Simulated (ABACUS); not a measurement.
# Ta: geometry relaxation (part 2 of 2)

Ta (Im-3m, 1 atom in the cell); Kohn-Sham DFT of a periodic cell, PBE, SG15 ONCV 1.2 PBE, no spin polarisation (ABACUS 3.10.1); cutoff 1360.57 eV, 8×8×8 k-mesh, fermi-dirac of 0.05 eV. The structure derives from an entry of the Crystallography Open Database. It belongs to a series of runs on one base structure; here: functional = PBE.

Geometry of the input (Å; fractional positions):
```
-1.6513  1.6513  1.6513
1.6513  -1.6513  1.6513
1.6513  1.6513  -1.6513
Ta 0.0000  0.0000  0.0000
```

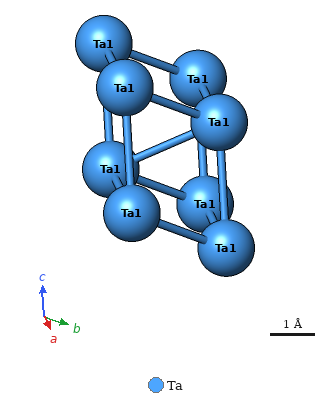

Fig. 1: The geometry at step 1 of the log (ball-and-stick view of the cell of the calculation, seen at an oblique angle; atoms are numbered from 1 in the order of the input).

## What the program printed, continued
```
----------------------------------------------------------
 E_KohnSham     -496.6607122194      -6757.4156589218
 E_KS(sigma->0) -496.6604301892      -6757.4118217049
 E_Harris       -496.6607123349      -6757.4156604938
 E_band         14.2496037532        193.8758052854
 E_one_elec     -129.1265047210      -1756.8562270291
 E_Hartree      98.1819098267        1335.8334141659
 E_xc           -40.6187291476       -552.6461619260
 E_Ewald        -425.0968241173      -5783.7390096987
 E_entropy(-TS) -0.0005640603        -0.0076744338
 E_descf        0.0000000000         0.0000000000
 E_exx          0.0000000000         0.0000000000
 E_Fermi        2.1896094080         29.7911643426
----------------------------------------------------------

 charge density convergence is achieved
 final etot is -6757.4156589 eV
 EFERMI = 29.791164343 eV

 STATE ENERGY(eV) AND OCCUPATIONS    NSPIN == 1
[... levels at 29 further k points ...]

 correction force for each atom along direction 1 is -1.52279e-09
 correction force for each atom along direction 2 is -1.90343e-09
 correction force for each atom along direction 3 is -1.17784e-09
------------------------------------------------------------------------------------------
 TOTAL-FORCE (eV/Angstrom)
------------------------------------------------------------------------------------------
                       Ta1         0.0000000000         0.0000000000         0.0000000000
------------------------------------------------------------------------------------------

----------------------------------------------------------------
 TOTAL-STRESS (KBAR)
----------------------------------------------------------------
        18.2063841592        -0.0000000000        -0.0000000000
        -0.0000000000        18.2063841592        -0.0000000000
        -0.0000000000         0.0000000000        18.2063841592
----------------------------------------------------------------
 TOTAL-PRESSURE: 18.206384 KBAR

 Largest gradient in force is 0.000000 eV/A.
 Threshold is 0.005000 eV/A.

 Largest gradient in stress is 18.206384 kbar.
 Threshold is 0.200000 kbar.

 Relaxation is not converged yet!
CARTESIAN COORDINATES ( UNIT =       1.889726124600 Bohr ).
    atom                   x                   y                   z     mag                  vx                  vy                  vz
tauc_Ta1            0.0000000000        0.0000000000        0.0000000000  0.0000        0.0000000000        0.0000000000        0.0000000000

                          Volume (Bohr^3) = 125.309349
                             Volume (A^3) = 18.568908

 Lattice vectors: (Cartesian coordinate: in unit of a_0)
            -1.668178           +1.668178           +1.668178
            +1.668178           -1.668178           +1.668178
            +1.668178           +1.668178           -1.668178
 Reciprocal vectors: (Cartesian coordinate: in unit of 2 pi/a_0)
            +0.000000           +0.299728           +0.299728
            +0.299728           +0.000000           +0.299728
            +0.299728           +0.299728           +0.000000

 -------------------------------------------
 STEP OF RELAXATION : 2
 -------------------------------------------

[... set-up of the moved cell ...]

 LCAO ALGORITHM --------------- ION=   2  ELEC=   1--------------------------------

 Density error is 0.000650245251
----------------------------------------------------------
     Energy           Rydberg                 eV
----------------------------------------------------------
 E_KohnSham     -496.6603876544      -6757.4112429893
 E_Harris       -496.7280068732      -6758.3312496593
 E_Fermi        2.1197417688         28.8405663439
----------------------------------------------------------

[... 3 further cycles ...]
 LCAO ALGORITHM --------------- ION=   2  ELEC=   5--------------------------------

 Density error is 0.000000086499
----------------------------------------------------------
     Energy           Rydberg                 eV
----------------------------------------------------------
 E_KohnSham     -496.6603911184      -6757.4112901188
 E_KS(sigma->0) -496.6600547366      -6757.4067134102
 E_Harris       -496.6603911862      -6757.4112910411
 E_band         12.2266953794        166.3527248706
 E_one_elec     -135.7412637912      -1846.8546412816
 E_Hartree      100.4497402079       1366.6888294478
 E_xc           -40.5773452975       -552.0831057589
 E_Ewald        -420.7908494741      -5725.1532191087
 E_entropy(-TS) -0.0006727635        -0.0091534174
 E_descf        0.0000000000         0.0000000000
 E_exx          0.0000000000         0.0000000000
 E_Fermi        2.1191178262         28.8320771691
----------------------------------------------------------

 charge density convergence is achieved
 final etot is -6757.41129011884 eV
 EFERMI = 28.83207716911 eV

 STATE ENERGY(eV) AND OCCUPATIONS    NSPIN == 1
[... levels at 29 further k points ...]

 correction force for each atom along direction 1 is -0.000000
 correction force for each atom along direction 2 is 0.000002
 correction force for each atom along direction 3 is 0.000000
------------------------------------------------------------------------------------------
 TOTAL-FORCE (eV/Angstrom)
------------------------------------------------------------------------------------------
                       Ta1         0.0000000000         0.0000000000         0.0000000000
------------------------------------------------------------------------------------------

----------------------------------------------------------------
 TOTAL-STRESS (KBAR)
----------------------------------------------------------------
       -41.4707243023        -0.0000000000         0.0000000000
        -0.0000000000       -41.4707243023         0.0000000000
        -0.0000000000         0.0000000000       -41.4707243023
----------------------------------------------------------------
 TOTAL-PRESSURE: -41.470724 KBAR

 Largest gradient in force is 0.000000 eV/A.
 Threshold is 0.005000 eV/A.

 Largest gradient in stress is 41.470724 kbar.
 Threshold is 0.200000 kbar.

 Relaxation is not converged yet!
CARTESIAN COORDINATES ( UNIT =       1.889726124600 Bohr ).
    atom                   x                   y                   z     mag                  vx                  vy                  vz
tauc_Ta1            0.0000000000        0.0000000000        0.0000000000  0.0000        0.0000000000        0.0000000000        0.0000000000

                          Volume (Bohr^3) = 122.628275
                             Volume (A^3) = 18.171614

 Lattice vectors: (Cartesian coordinate: in unit of a_0)
            -1.656195           +1.656195           +1.656195
            +1.656195           -1.656195           +1.656195
            +1.656195           +1.656195           -1.656195
 Reciprocal vectors: (Cartesian coordinate: in unit of 2 pi/a_0)
            +0.000000           +0.301897           +0.301897
            +0.301897           +0.000000           +0.301897
            +0.301897           +0.301897           +0.000000

 -------------------------------------------
 STEP OF RELAXATION : 3
 -------------------------------------------

[... set-up of the moved cell ...]

 LCAO ALGORITHM --------------- ION=   3  ELEC=   1--------------------------------

 Density error is 0.001112125795
----------------------------------------------------------
     Energy           Rydberg                 eV
----------------------------------------------------------
 E_KohnSham     -496.6607690701      -6757.4164324151
 E_Harris       -496.5452125652      -6755.8442055074
 E_Fermi        2.1677669200         29.4939820484
----------------------------------------------------------

[... 5 further cycles ...]
 LCAO ALGORITHM --------------- ION=   3  ELEC=   7--------------------------------

 Density error is 0.000000032054
----------------------------------------------------------
     Energy           Rydberg                 eV
----------------------------------------------------------
 E_KohnSham     -496.6607792338      -6757.4165706992
 E_KS(sigma->0) -496.6604824815      -6757.4125331776
 E_Harris       -496.6607760880      -6757.4165278990
 E_band         13.6545671921        185.7799175367
 E_one_elec     -131.0621856144      -1783.1925166892
 E_Hartree      98.8439686279        1344.8411862732
 E_xc           -40.6065578453       -552.4805628620
 E_Ewald        -423.8354108976      -5766.5766023781
 E_entropy(-TS) -0.0005935045        -0.0080750431
 E_descf        0.0000000000         0.0000000000
 E_exx          0.0000000000         0.0000000000
 E_Fermi        2.1688826983         29.5091629901
----------------------------------------------------------

 charge density convergence is achieved
 final etot is -6757.41657069919 eV
 EFERMI = 29.50916299006 eV

 STATE ENERGY(eV) AND OCCUPATIONS    NSPIN == 1
 1/29 kpoint (Cartesian) = 0.00000 0.00000 0.00000 (528 pws)
       1     -37.748115       0.003906
       2      -3.665189       0.003906
       3      -3.665189       0.003906
       4      -3.665189       0.003906
       5      10.617760       0.003906
       6      10.617760       0.003906
       7      10.617760       0.003906
       8      10.658269       0.003906
       9      10.658269       0.003906
      10      10.658269       0.003906
      11      10.712598       0.003906
      12      21.601076       0.003906
      13      30.244212       0.000000
      14      30.244212       0.000000
      15      30.244212       0.000000
      16      33.444333       0.000000
      17      33.444333       0.000000
      18      44.112699       0.000000

 2/29 kpoint (Cartesian) = 0.03774 -0.03774 0.00000 (512 pws)
       1     -37.732075       0.046875
       2      -3.843145       0.046875
       3      -3.720405       0.046875
       4      -3.666173       0.046875
       5      10.620477       0.046875
       6      10.624120       0.046875
       7      10.624799       0.046875
       8      10.651951       0.046875
       9      10.655755       0.046875
      10      10.656484       0.046875
      11      10.704093       0.046875
      12      22.267483       0.046875
      13      29.828787       0.000078
      14      30.063084       0.000001
      15      30.904114       0.000000
      16      32.938386       0.000000
      17      33.492492       0.000000
      18      44.657151       0.000000

 3/29 kpoint (Cartesian) = 0.07547 -0.07547 0.00000 (513 pws)
       1     -37.693142       0.046875
       2      -4.255358       0.046875
       3      -3.852078       0.046875
       4      -3.668611       0.046875
       5      10.623978       0.046875
       6      10.632932       0.046875
       7      10.639676       0.046875
       8      10.645388       0.046875
       9      10.647082       0.046875
      10      10.655385       0.046875
      11      10.689519       0.046875
      12      23.869482       0.046875
      13      28.968638       0.046874
      14      29.408806       0.041322
      15      32.797477       0.000000
      16      32.883157       0.000000
      17      33.626842       0.000000
      18      44.431409       0.000000

 4/29 kpoint (Cartesian) = 0.11321 -0.11321 0.00000 (515 pws)
       1     -37.653965       0.046875
       2      -4.645210       0.046875
       3      -3.981048       0.046875
       4      -3.671208       0.046875
       5      10.619753       0.046875
       6      10.622157       0.046875
       7      10.629504       0.046875
       8      10.655496       0.046875
       9      10.659664       0.046875
      10      10.665519       0.046875
      11      10.682660       0.046875
      12      25.014963       0.046875
      13      28.249095       0.046875
      14      29.836713       0.000067
      15      33.360452       0.000000
      16      34.051081       0.000000
      17      35.474746       0.000000
      18      42.225640       0.000000

 5/29 kpoint (Cartesian) = 0.15095 0.15095 0.30190 (525 pws)
       1     -37.637667       0.023438
       2      -4.800994       0.023438
       3      -4.033711       0.023438
       4      -3.672345       0.023438
       5      10.613866       0.023438
       6      10.620241       0.023438
       7      10.622141       0.023438
       8      10.662125       0.023438
       9      10.662617       0.023438
      10      10.674134       0.023438
      11      10.681204       0.023438
      12      25.141862       0.023438
      13      27.980710       0.023437
      14      31.011535       0.000000
      15      33.337039       0.000000
      16      34.358704       0.000000
      17      37.202576       0.000000
      18      41.095365       0.000000

 6/29 kpoint (Cartesian) = 0.07547 -0.03774 -0.03774 (520 pws)
       1     -37.704579       0.093750
       2      -4.126111       0.093750
       3      -3.785800       0.093750
       4      -3.707789       0.093750
       5      10.625557       0.093750
       6      10.632568       0.093750
       7      10.635994       0.093750
       8      10.640767       0.093750
       9      10.653798       0.093750
      10      10.653849       0.093750
      11      10.691782       0.093750
      12      23.444639       0.093750
      13      29.341572       0.090578
      14      29.370136       0.088276
      15      32.303645       0.000000
      16      32.476128       0.000000
      17      33.805987       0.000000
      18      45.607245       0.000000

[... levels at 23 further k points ...]

 correction force for each atom along direction 1 is 0.000000
 correction force for each atom along direction 2 is 0.000000
 correction force for each atom along direction 3 is 0.000000
------------------------------------------------------------------------------------------
 TOTAL-FORCE (eV/Angstrom)
------------------------------------------------------------------------------------------
                       Ta1         0.0000000000         0.0000000000         0.0000000000
------------------------------------------------------------------------------------------

----------------------------------------------------------------
 TOTAL-STRESS (KBAR)
----------------------------------------------------------------
        -0.0614633267         0.0000000000         0.0000000000
         0.0000000000        -0.0614633267        -0.0000000000
        -0.0000000000        -0.0000000000        -0.0614633267
----------------------------------------------------------------
 TOTAL-PRESSURE: -0.061463 KBAR

 Largest gradient in force is 0.000000 eV/A.
 Threshold is 0.005000 eV/A.

 Largest gradient in stress is 0.061463 kbar.
 Threshold is 0.200000 kbar.

 Relaxation is converged!

 --------------------------------------------
 !FINAL_ETOT_IS -6757.4165706991852858 eV
 --------------------------------------------
```

## File mulliken.txt
```
 2
CALCULATE THE MULLIkEN ANALYSIS FOR EACH ATOM
 Total charge:	27
Decomposed Mulliken populations
0                             Zeta of Ta              Spin 1
s                                      0              1.9986
s                                      1              0.9136
s                                      2             -0.0106
SUM OVER M+Zeta                                       2.9015

pz                                     0              2.0007
px                                     0              2.0024
py                                     0              2.0029
SUM OVER M                                            6.0060
pz                                     1              0.0790
px                                     1              0.2216
py                                     1              0.1532
SUM OVER M                                            0.4539
SUM OVER M+Zeta                                       6.4598

dz^2                                   0              0.7201
dxz                                    0              0.8132
dyz                                    0              0.7247
dx^2-y^2                               0              0.5516
dxy                                    0              0.7488
SUM OVER M                                            3.5585
dz^2                                   1             -0.0095
dxz                                    1             -0.0082
dyz                                    1             -0.0107
dx^2-y^2                               1             -0.0045
dxy                                    1             -0.0210
SUM OVER M                                           -0.0538
SUM OVER M+Zeta                                       3.5046

fz^3                                   0              1.9995
fxz^2                                  0              1.9995
fyz^2                                  0              1.9995
fzx^2-zy^2                             0              1.9999
fxyz                                   0              1.9994
fx^3-3*xy^2                            0              1.9996
f3yx^2-y^3                             0              1.9998
SUM OVER M                                           13.9973
fz^3                                   1              0.0136
fxz^2                                  1              0.0333
fyz^2                                  1              0.0184
fzx^2-zy^2                             1              0.0153
fxyz                                   1              0.0132
fx^3-3*xy^2                            1              0.0265
f3yx^2-y^3                             1              0.0165
SUM OVER M                                            0.1368
SUM OVER M+Zeta                                      14.1340

SUM OVER M+Zeta+L                                    27.0000

Total Charge on atom:                 Ta             27.0000
```

## Trajectory as extended XYZ (Å, eV, eV/Å), 3 frames, from step=0 to step=2
```
1
Lattice="-1.6513 1.6513 1.6513 1.6513 -1.6513 1.6513 1.6513 1.6513 -1.6513" Properties=species:S:1:pos:R:3:forces:R:3 step=0 energy=-6757.41566 pressure_GPa=1.82
Ta    0.0000    0.0000    0.0000    0.0000   0.0000   0.0000
1
Lattice="-1.6682 1.6682 1.6682 1.6682 -1.6682 1.6682 1.6682 1.6682 -1.6682" Properties=species:S:1:pos:R:3:forces:R:3 step=1 energy=-6757.41129 pressure_GPa=-4.15
Ta    0.0000    0.0000    0.0000    0.0000   0.0000   0.0000
1
Lattice="-1.6562 1.6562 1.6562 1.6562 -1.6562 1.6562 1.6562 1.6562 -1.6562" Properties=species:S:1:pos:R:3:forces:R:3 step=2 energy=-6757.41657 pressure_GPa=-0.01
Ta    0.0000    0.0000    0.0000    0.0000   0.0000   0.0000
```

## Key numbers

| quantity | value |
| --- | --- |
| outcome | converged |
| space group (tolerance 0.01 Å) | Im-3m (229) |
| electrons treated | 27 |
| free energy | −6757.4166 eV |
| Fermi energy | 29.509 eV |
| pressure | −0.01 GPa |
| final volume | 18.17 Å³ |
| largest force (length of the vector) at the end | under 0.001 eV/Å |
| final cell | a = 2.869 Å, b = 2.869 Å, c = 2.869 Å, α = 109.47°, β = 109.47°, γ = 109.47° |
| hardware | 4 threads of Intel Xeon @ 2.50GHz (Skylake/Cascade Lake), 16 GiB of memory available, shared host |

Points of doubt noted for this run: home made orbitals. Spin–orbit coupling is left out, which matters for Ta.
